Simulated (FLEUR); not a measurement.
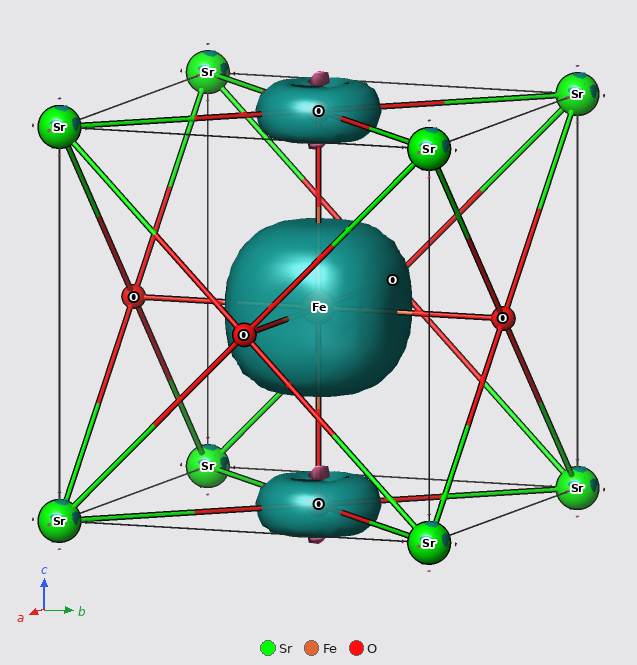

Figure. SrFeO₃. Isosurfaces of the magnetisation density (up minus down) at +0.1 (teal) and −0.1 e/Å³ (pink), seen slightly off an axis. Sticks mark near contacts.

Space group Pm-3m; a cell that goes back to a database of computed crystals (as listed there, or changed since), not necessarily the ambient phase; spin-polarised.

Method: FLEUR MaX-R8.1 (later development tree), Kohn-Sham DFT of a periodic cell, PBEsol, all-electron.

The calculation treats all electrons.

```yaml
crystal:
  lattice:
    - [3.82881, 0.00000, 0.00000]
    - [0.00000, 3.82881, 0.00000]
    - [0.00000, 0.00000, 3.82881]
  atoms:
    - { symbol: Sr, position: [0.00000, 0.00000, 0.00000] }
    - { symbol: Fe, position: [0.50000, 0.50000, 0.50000] }
    - { symbol: O, position: [0.50000, 0.50000, 0.00000] }
    - { symbol: O, position: [0.50000, 0.00000, 0.50000] }
    - { symbol: O, position: [0.00000, 0.50000, 0.50000] }
```

Where is the spin, and how is it ordered?

Answer. The largest spin moments sit on Fe: +2.7 μB in one cell of 5 atoms, with smaller moments on other sites: O (up to +0.14 μB): parallel main moments, as the calculation's own cell holds one site of this kind. The cell of the calculation (5 atoms) carries 3.3 μB of net spin moment.

Time and hardware: a run of the PBEsol single point behind this (5 atoms in its input) took 2.7 min of wall time on 4 MPI ranks of Intel Xeon 6975P-C (Granite Rapids). Command: `inpgen -f crystal.txt -profile fastHighL; mpirun -n 4 fleur_MPI -pe_per_kpt 1`. The host was shared with other jobs.
